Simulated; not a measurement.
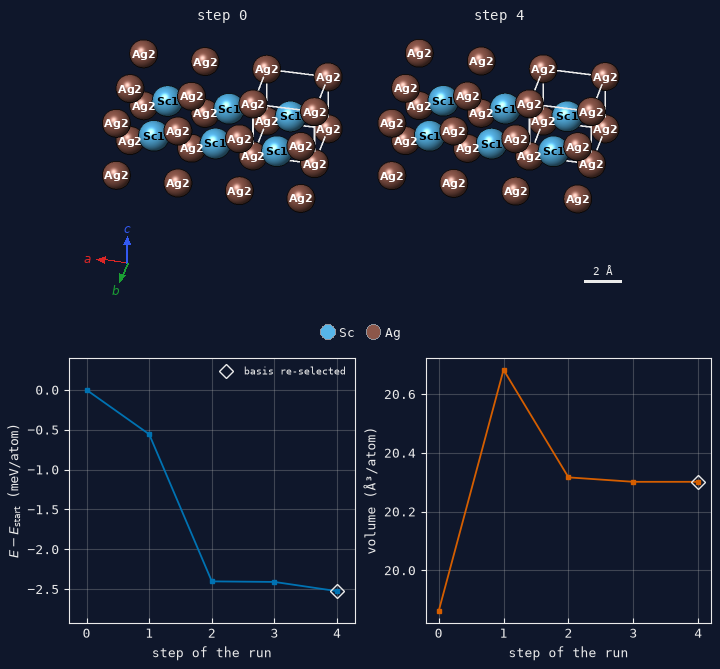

First and last geometry of a relaxation of a crystal of ScAg (set up in Pm-3m), with the history of the run. The picture is a spheres-only view of the cell of the calculation, repeated 3 × 2 × 1 with one cell outlined, seen from a free direction.

Computed with DFT PBE, scalar-relativistic, plane waves, PAW.

Input file:
```yaml
crystal:
  lattice:
    - [3.412, 0.0, 0.0]
    - [0.0, 3.412, 0.0]
    - [0.0, 0.0, 3.412]
  atoms:
    - { symbol: Sc, position: [0.5, 0.5, 0.5] }
    - { symbol: Ag, position: [0.0, 0.0, 0.0] }
basis:
  ecutwfc: 420
kpoints:
  mp_grid: { grid: [12, 12, 12] }
hamiltonian:
  xc: pbe
scf:
  occupations: { method: gaussian, width: 0.1 }
output:
  forces: true
  stress: true
  eigenvalues: true
relax:
  adjacent_minimum: "off"
  f_tol: 0.005
  max_steps: 80
  cell: { stress_tol: 0.05 }
```

**Read the history and describe the run.**

It converged. After 3 accepted moves (4 points after the start) the energy has fallen by 2.5 meV per atom. All forces vanish by symmetry, so only the cell relaxes. Pressure: 1.88 GPa at the start and 0.00 GPa at the end. The SCF was repeated once at an unchanged geometry on a basis and grid sized afresh for the cell, which shifted the energy by 0.1 meV per atom at most. No atom moves by more than 0.005 Å relative to the cell. Cell: a = b = c 3.412 → 3.437 Å (+0.7 %). Volume +2.2 %. Some distances before and after: Sc1–Ag2 2.955 → 2.977 Å. The space group stays Pm-3m (No. 221). The run took about 18 core-seconds on a shared host.

Hardware: one thread of Arm Neoverse V1. The machine was shared with other jobs. The program was a development build.
